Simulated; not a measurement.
```
CELL_PARAMETERS angstrom
2.96956 0.00000 0.00000
-1.48478 2.57172 0.00000
0.00000 0.00000 3.03910
ATOMIC_POSITIONS crystal
Cr 0.00000 0.00000 0.00000
B 0.66667 0.33333 0.50000
B 0.33333 0.66667 0.50000
```

Space group P6/mmm; spin-polarised.

These are results of Kohn-Sham DFT of a periodic cell, r2SCAN with D3(BJ), built-in PAW, not measurements.

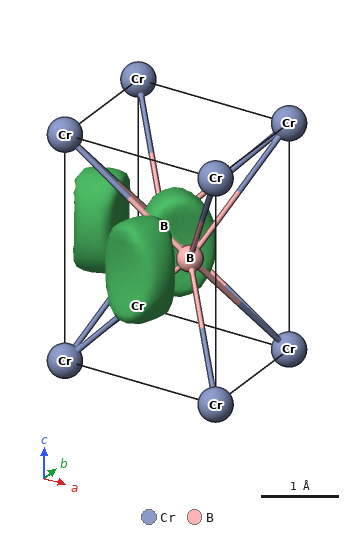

CrB2. Isosurface of the ELF at 0.7 (green), seen slightly off an axis. Only the valence region is drawn (cores and ρ < 0.01 e/Å³ removed). Sticks mark near contacts.

Core electrons are frozen (PAW), and the valence fields are smoothed inside the atomic spheres.

### Identify the bonds, lone pairs and shells in this picture.

The surface consists of three regions between bonded B–B atoms, counted in one cell of 3 atoms. Regions shared between cells count once. Along the contacts the grid gives the following. B–B (1.71 Å): the ELF peaks at about 0.85 between the atoms. Cr–B (2.29 Å): the ELF peaks at about 0.60 in the valence shell of B, 0.8 Å from its nucleus, and is about 0.25 at the midpoint.

### Which magnetic arrangement did the calculation end in?

Parallel moments, as they must be, since the calculation's own cell holds one magnetic site; site moments Cr: +2.0 μB in one cell of 3 atoms.

Run time: the r2SCAN+D3(BJ) cell relaxation behind this (3 atoms in its input) took 22 s on 2 threads of Intel Xeon at 2.7 GHz, with a peak memory of 0.46 GiB. Command: `dft run input.yaml --threads 2 --pin off --max-ram 5632MiB --backend cpu --events-out ev --progress --plain --runs-dir out`. The host was shared with other jobs. The program was a development build.
